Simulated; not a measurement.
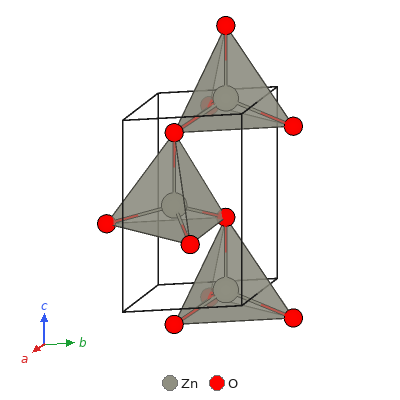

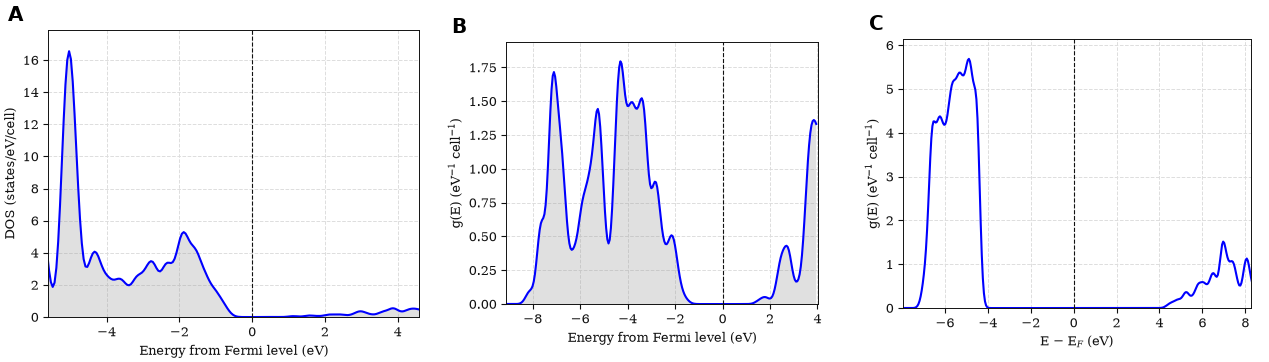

The first picture shows a structure, the second three computed total densities of states of different materials (energies from the Fermi level, put mid-gap where there is a gap; curves built from the levels of the k mesh are broadened by Gaussians of 0.3 to 0.4 eV). The structure was calculated with DFT, r2SCAN+rVV10, plane waves, PAW, no spin polarisation.

**Which plot belongs to the structure shown?**

A. The structure is ZnO, space group P6_3mc, 4 atoms in the cell, CdTe-36 type type, and the calculation gives a gap of 1.2 eV. The others: B is BeSe, space group I-4m2, 2 atoms in the cell, uniaxial (z) strain −3.6% (HSE06, gap 3.1 eV); C is LiF, space group P6_3/mmc (No. 194), 4 atoms in the cell, h-MgO (five-fold) type (r2SCAN+rVV10, gap 8.5 eV).

Run times: 3 timed runs behind this (inputs of 2 to 4 atoms) took 3.7 to 19 s of wall time each, on 2 to 4 threads of various Arm Neoverse and Intel Xeon processors. The hosts were shared, and the program was a development build.
